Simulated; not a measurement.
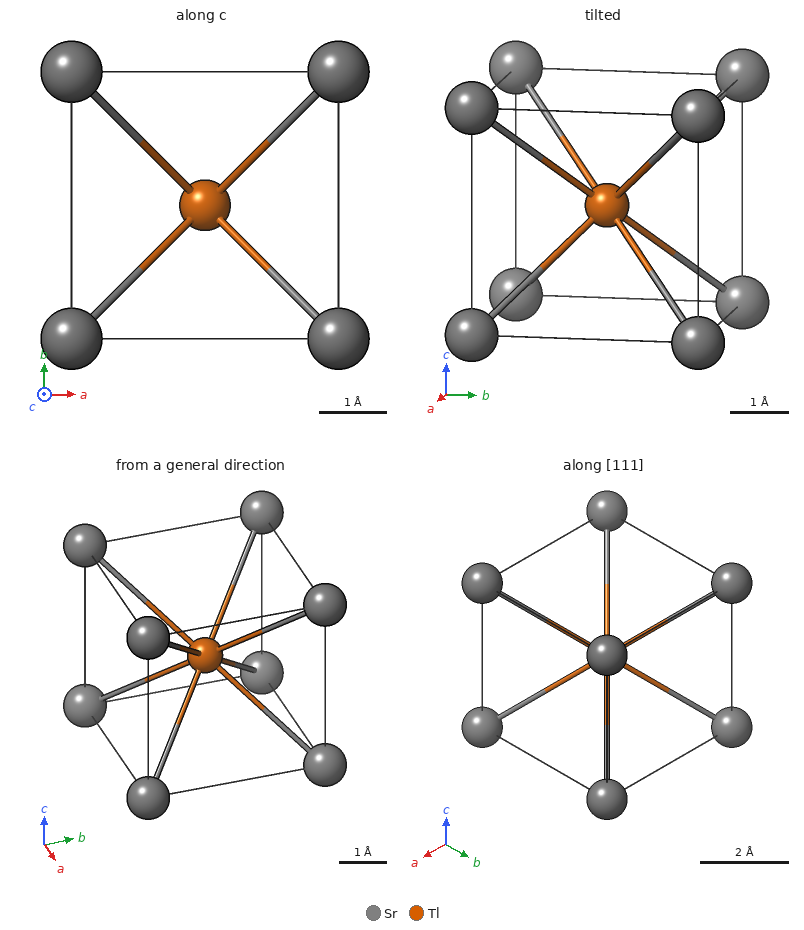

This ball-and-stick model is shown along the c axis, slightly off an axis, from a general direction and along [111]. One conventional unit cell is framed, with atoms on its boundary repeated.

Cell dimensions are a = 4.03 Å, b = 4.03 Å, c = 4.03 Å, α = 90.00°, β = 90.00°, γ = 90.00°.

Bond cut-offs: Sr–Tl up to 3.91 Å (cut-off distances).

Question: Which compound is drawn?

Answer: SrTl. The cell holds 1 Sr, 1 Tl, counting shared atoms by their share.

Question: To which structure type does it belong?

Answer: Caesium chloride (CsCl, B2) type.

Question: Which atoms are bonded to Tl?

Answer: Eight Sr in a cubic arrangement at about 3.5 Å.

Starting structure: a structure as deposited in the Crystallography Open Database. The atoms were relaxed in a fixed cell with DFT, PBE, plane-wave PAW, scalar-relativistic.

Timing: the run behind this (2 atoms in its input) took 4.5 s of wall time on one thread of Arm Neoverse V1. The host was shared, so the time is rough. The program was a development build.
